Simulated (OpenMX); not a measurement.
# TiNi (Pm-3m) in OpenMX: a series of runs, part 2 of 2

OpenMX 3.8.5. The steps go on from the part before.

**3. Single point, PBE, collinear spin, ferromagnetic start (atom 1 moved by [0.05, 0.0, 0.0] A)**

TiNi.dat reads:

```
System.CurrrentDirectory             ./
System.Name                          TiNi
DATA.PATH                            ./DFT_DATA13
level.of.stdout                      1
level.of.fileout                     1
Species.Number                       2
<Definition.of.Atomic.Species
  Ni  Ni6.0H-s2p2d1          Ni_PBE13H
  Ti  Ti7.0-s2p2d1           Ti_PBE13
Definition.of.Atomic.Species>

Atoms.Number                         2
Atoms.SpeciesAndCoordinates.Unit     FRAC
<Atoms.SpeciesAndCoordinates
    1  Ni    0.0167332307    0.0000000000    0.0000000000   9.500  8.500
    2  Ti    0.5000000000    0.5000000000    0.5000000000   6.500  5.500
Atoms.SpeciesAndCoordinates>

Atoms.UnitVectors.Unit               Ang
<Atoms.UnitVectors
     2.9880661300    0.0000000000    0.0000000000
     0.0000000000    2.9880661300    0.0000000000
     0.0000000000    0.0000000000    2.9880661300
Atoms.UnitVectors>

scf.XcType                           GGA-PBE
scf.SpinPolarization                 on
scf.ElectronicTemperature            580.226
scf.energycutoff                     700.0
scf.maxIter                          160
scf.EigenvalueSolver                 band
scf.Kgrid                            7 7 7
scf.Mixing.Type                      rmm-diisk
scf.Init.Mixing.Weight               0.01
scf.Min.Mixing.Weight                0.001
scf.Max.Mixing.Weight                0.2
scf.Mixing.History                   40
scf.Mixing.StartPulay                15
scf.criterion                        1.0e-8
MD.Type                              nomd
scf.fixed.grid                       0.000000000000 0.000000000000 0.000000000000
```

Potentials or basis: OpenMX 2013 PBE set, Ni6.0H-s2p2d1, Ti7.0-s2p2d1, grid cutoff 700 Ry.

Started as:

```console
> openmx TiNi.dat -nt 1 > TiNi.std
```

Run time: 3.2 min. Hardware: 1 thread of Arm Neoverse V2, shared host; peak memory 1.3 GiB.

It converged, with:

| Item | Value |
| --- | --- |
| Free energy | -6178.3525 eV |
| Largest force | 0.273 eV/Å |
| Band gap on the k mesh | none (metal or under the smearing width) |
| Net moment | 0.00 μB per cell |
| Mulliken charges | Ni -0.12; Ti +0.12 e |

Forces in eV/Å, atoms in the order of the input:
```
Ni  -0.273  0.000  0.000
Ti   0.258  0.000  0.000
```

Levels at points of the mesh, in eV from the Fermi level:
Spin up:
| k point | band 13 | band 14 | band 15 | band 16 | band 17 | band 18 |
| --- | --- | --- | --- | --- | --- | --- |
| (0.00, 0.00, 0.00) | -2.04 | -2.04 | 0.42 | 0.43 | 2.45 | 2.45 |
Spin down:
```tsv
k point	band 11	band 12	band 13	band 14	band 15	band 16	band 17	band 18	band 19	band 20
(0.00, 0.00, 0.00)	-3.91	-2.05	-2.04	-2.04	0.42	0.43	2.45	2.45	2.45	10.20
```

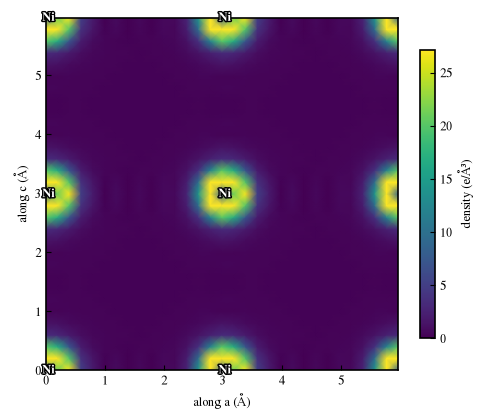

Electron density as the program wrote it (valence pseudo-density) in the ac plane at y = 0.000 (fractional), which holds Ni.

Caveat: Mulliken charges move with the basis; the basis of atomic orbitals isn't converged, which shifts pressures, moduli and gaps.

**4. Single point, PBE, collinear spin, ferromagnetic start (atom 1 moved by [-0.05, 0.0, 0.0] A)**

TiNi.dat: that of step 3 with these lines changed.

```diff
@@ -14,3 +14,3 @@
 <Atoms.SpeciesAndCoordinates
-    1  Ni    0.0167332307    0.0000000000    0.0000000000   9.500  8.500
+    1  Ni   -0.0167332307    0.0000000000    0.0000000000   9.500  8.500
     2  Ti    0.5000000000    0.5000000000    0.5000000000   6.500  5.500
```

Potentials or basis: OpenMX 2013 PBE set, Ni6.0H-s2p2d1, Ti7.0-s2p2d1, grid cutoff 700 Ry.

Started as:

```console
> openmx TiNi.dat -nt 1 > TiNi.std
```

TiNi.out:

```text
Required cutoff energy (Ryd) for 3D-grids = 700.0000
      Used cutoff energy (Ryd) for 3D-grids = 713.1882, 713.1882, 713.1882
  Num. of grids of a-, b-, and c-axes = 48, 48, 48

  Num.Grid1.    48
  Num.Grid2.    48
  Num.Grid3.    48

  Cell_Volume =    180.039219556011 (Bohr^3)
  GridVol     =      0.001627958800 (Bohr^3)
  Cell vectors (bohr) of the grid cell (gtv)
    gtv_a =  0.117638046280,  0.000000000000,  0.000000000000
    gtv_b =  0.000000000000,  0.117638046280,  0.000000000000
    gtv_c =  0.000000000000,  0.000000000000,  0.117638046280
    |gtv_a| =  0.117638046280
    |gtv_b| =  0.117638046280
    |gtv_c| =  0.117638046280

***********************************************************

***********************************************************
                  SCF history at MD= 1
***********************************************************

   SCF=   1  NormRD=  1.000000000000  Uele= -41.743724885985
   SCF=   2  NormRD=  7.315115442857  Uele= -41.705697749826
   SCF=   3  NormRD=  7.290654079310  Uele= -41.702456244464
   SCF=   4  NormRD=  4.292580544741  Uele= -41.244858499905
[... 200 lines left out ...]
   sum over m+mul  3.137925293  3.137925293   6.275850586   0.000000000
  d3z^2-r^2   0    0.871301506  0.871301506   1.742603013  -0.000000000
  dx^2-y^2    0    0.871656925  0.871656925   1.743313850  -0.000000000
  dxy         0    0.888746911  0.888746911   1.777493822   0.000000000
  dxz         0    0.888746893  0.888746893   1.777493786   0.000000000
  dyz         0    0.888869610  0.888869609   1.777739219   0.000000000
   sum over m      4.409321845  4.409321845   8.818643690   0.000000000
   sum over m+mul  4.409321845  4.409321845   8.818643690   0.000000000

    2   Ti          Up spin      Down spin     Sum           Diff
            multiple
  s           0    0.990715809  0.990715809   1.981431619  -0.000000000
   sum over m      0.990715809  0.990715809   1.981431619  -0.000000000
  s           1    0.354944786  0.354944787   0.709889573  -0.000000000
   sum over m      0.354944786  0.354944787   0.709889573  -0.000000000
   sum over m+mul  1.345660596  1.345660596   2.691321192  -0.000000000
  px          0    0.988727221  0.988727221   1.977454442   0.000000000
  py          0    0.988724139  0.988724139   1.977448278   0.000000000
  pz          0    0.988724133  0.988724133   1.977448266   0.000000000
   sum over m      2.966175493  2.966175493   5.932350986   0.000000000
  px          1    0.061442721  0.061442721   0.122885443   0.000000000
  py          1    0.061001536  0.061001535   0.122003071   0.000000000
  pz          1    0.061001512  0.061001512   0.122003024   0.000000000
   sum over m      0.183445769  0.183445768   0.366891538   0.000000001
   sum over m+mul  3.149621262  3.149621262   6.299242524   0.000000001
  d3z^2-r^2   0    0.252545048  0.252545056   0.505090104  -0.000000009
  dx^2-y^2    0    0.253093028  0.253093037   0.506186065  -0.000000009
  dxy         0    0.313021833  0.313021834   0.626043667  -0.000000001
  dxz         0    0.313021809  0.313021810   0.626043618  -0.000000001
  dyz         0    0.313855639  0.313855640   0.627711278  -0.000000001
   sum over m      1.445537357  1.445537376   2.891074733  -0.000000020
   sum over m+mul  1.445537357  1.445537376   2.891074733  -0.000000020

***********************************************************
       xyz-coordinates (Ang) and forces (Hartree/Bohr)
***********************************************************

<coordinates.forces
  2
    1    Ni     2.93807   0.00000   0.00000   0.005313115470 -0.000000000301  0.000000004482
    2    Ti     1.49403   1.49403   1.49403  -0.005024632743  0.000000000302 -0.000000004492
coordinates.forces>

***********************************************************
       Fractional coordinates of the final structure
***********************************************************

     1     Ni     0.98326676930000   0.00000000000000   0.00000000000000
     2     Ti     0.50000000000000   0.50000000000000   0.50000000000000
```

It took 3.3 min on 1 thread of Arm Neoverse V2, shared host; peak memory 1.3 GiB.

What came out:

| Quantity | Value |
| --- | --- |
| Free energy | -6178.3525 eV |
| Largest force | 0.273 eV/Å |
| Band gap on the k mesh | none (metal or under the smearing width) |
| Net moment | 0.00 μB per cell |
| Mulliken charges | Ni -0.12; Ti +0.12 e |

Forces in eV/Å, atoms in the order of the input:
```
Ni   0.273  0.000  0.000
Ti  -0.258  0.000  0.000
```

Levels at points of the mesh, in eV from the Fermi level:
Spin up:
```
           k point  band 11  band 12  band 13  band 14  band 15  band 16  band 17  band 18  band 19  band 20
(0.00, 0.00, 0.00)    -3.91    -2.05    -2.04    -2.04     0.42     0.43     2.45     2.45     2.45    10.20
```
Spin down:
```
           k point  band 11  band 12  band 13  band 14  band 15  band 16  band 17  band 18  band 19  band 20
(0.00, 0.00, 0.00)    -3.91    -2.05    -2.04    -2.04     0.42     0.43     2.45     2.45     2.45    10.20
```

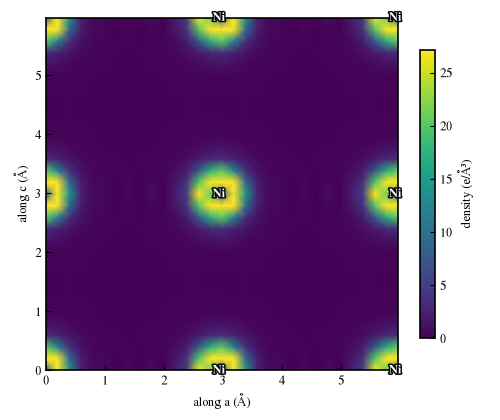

Electron density as the program wrote it (valence pseudo-density) in the ac plane at y = 0.000 (fractional), which holds Ni.

Caveat: Mulliken charges move with the basis; the basis of atomic orbitals isn't converged, which shifts pressures, moduli and gaps.

**5. Single point, PBE, collinear spin, ferromagnetic start (atom 2 moved by [0.05, 0.0, 0.0] A)**

TiNi.dat: that of step 4 with these lines changed.

```diff
@@ -14,4 +14,4 @@
 <Atoms.SpeciesAndCoordinates
-    1  Ni   -0.0167332307    0.0000000000    0.0000000000   9.500  8.500
-    2  Ti    0.5000000000    0.5000000000    0.5000000000   6.500  5.500
+    1  Ni    0.0000000000    0.0000000000    0.0000000000   9.500  8.500
+    2  Ti    0.5167332307    0.5000000000    0.5000000000   6.500  5.500
 Atoms.SpeciesAndCoordinates>
```

Started as:

```console
> openmx TiNi.dat -nt 1 > TiNi.std
```

It took 3.3 min on 1 thread of Arm Neoverse V2, shared host; peak memory 1.3 GiB.

Results (log left out):

```
Free energy            : -6178.3525 eV
Largest force          : 0.258 eV/Å
Band gap on the k mesh : none (metal or under the smearing width)
Net moment             : 0.00 μB per cell
Mulliken charges       : Ni -0.12; Ti +0.12 e
```

Forces in eV/Å, atoms in the order of the input:
```
Ni   0.258  0.000  0.000
Ti  -0.258  0.000  0.000
```

Levels at points of the mesh, in eV from the Fermi level:
Spin up:
| k point | band 12 | band 13 | band 14 | band 15 | band 16 | band 17 | band 18 | band 19 |
| --- | --- | --- | --- | --- | --- | --- | --- | --- |
| (0.00, 0.00, 0.00) | -2.05 | -2.04 | -2.04 | 0.42 | 0.43 | 2.44 | 2.44 | 2.45 |
Spin down:
```
           k point  band 13  band 14  band 15  band 16  band 17  band 18
(0.00, 0.00, 0.00)    -2.04    -2.04     0.42     0.43     2.44     2.44
```

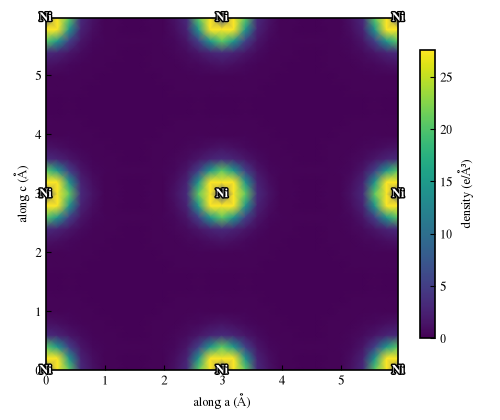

Electron density as the program wrote it (valence pseudo-density) in the ac plane at y = 0.000 (fractional), which holds Ni.

Caveat: Mulliken charges move with the basis; the basis of atomic orbitals isn't converged, which shifts pressures, moduli and gaps.

**6. The runs side by side**

```tsv
cell	gap on the mesh (eV)	moment (μB)	largest force (eV/Å)
as given	none	0.00	-
atom 1 moved by [0.05, 0.0, 0.0] A	none	0.00	0.27
atom 1 moved by [-0.05, 0.0, 0.0] A	none	0.00	0.27
atom 2 moved by [0.05, 0.0, 0.0] A	none	0.00	0.26
```

Alike in all rows: task single point; level PBE; potentials or basis OpenMX 2013 PBE set, Ni6.0H-s2p2d1, Ti7.0-s2p2d1, grid cutoff 700 Ry; spin collinear, ferromagnetic start; k mesh 7 × 7 × 7; smearing fermi-dirac 0.05 eV.

Caveats: the basis of atomic orbitals isn't converged, which shifts pressures, moduli and gaps.

Total energies depend on the potentials used, so only differences within one code and one set of settings carry meaning.
